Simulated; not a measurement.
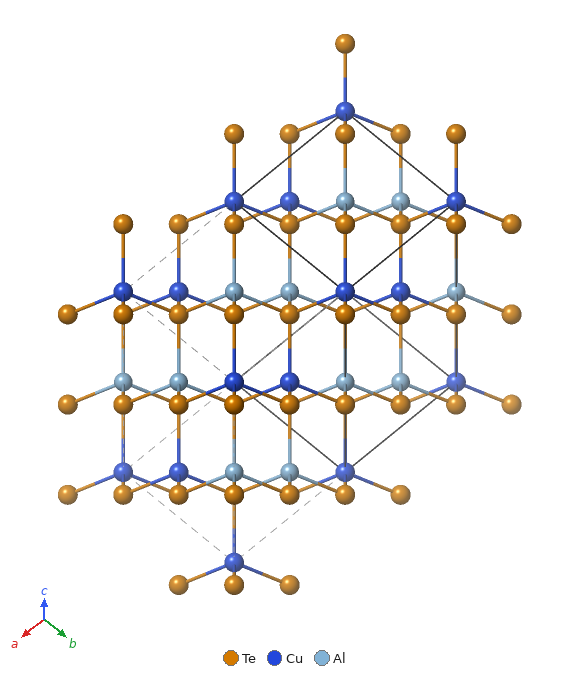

An orthographic ball-and-stick view of the structure, along [111]. The solid frame is a single conventional unit cell within a 2×1×1 block. Some atoms of the next cells are drawn as well.

Lattice: a = 5.98 Å, b = 5.98 Å, c = 11.80 Å, α = 90.00°, β = 90.00°, γ = 90.00°.

The composition is AlCuTe2.

Q: State the lattice type.

A: Body-centred tetragonal.

Q: What lies around Al?

A: Four Te in a tetrahedral arrangement at about 2.6 Å.

Q: Does the bonding give isolated units, chains, sheets or a framework?

A: The bonds build a three-dimensional framework.

It derives from a structure as deposited in the Crystallography Open Database. Earlier steps of the study may have refined or changed the cell and positions. The program was used for an electronic-structure calculation on it.

Time and hardware: the run behind this (8 atoms in its input) took 87 s of wall time on 2 threads (processor not recorded). The program was a development build.
